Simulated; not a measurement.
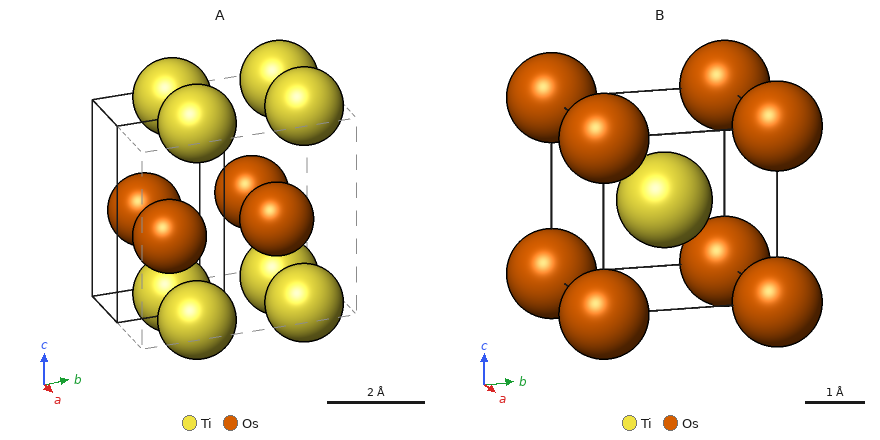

Two structures of TiOs, each relaxed to rest (conventional cells in solid outline, small ones repeated, not to one scale). Method: DFT PBE, scalar-relativistic, plane waves, PAW, without spin polarisation.

Describe A and B.

Answer. A: 2 atoms a cell on a primitive hexagonal lattice, P-6m2. B: caesium chloride (CsCl, B2) type, Pm-3m.

Which form lies lower?

Answer. B is lower, by 563 meV/atom at this level of theory (energies at zero smearing). Volumes: A 15.3, B 14.8 Å³/atom.

One or both may be structure types tried for this composition rather than known phases.

Cost: of two timed runs behind this, the shorter took 7.4 s of wall time and the longer 2 min, on 1 to 2 threads of Intel Xeon Platinum 8488C (Sapphire Rapids), where recorded. Some shared hosts; development build.
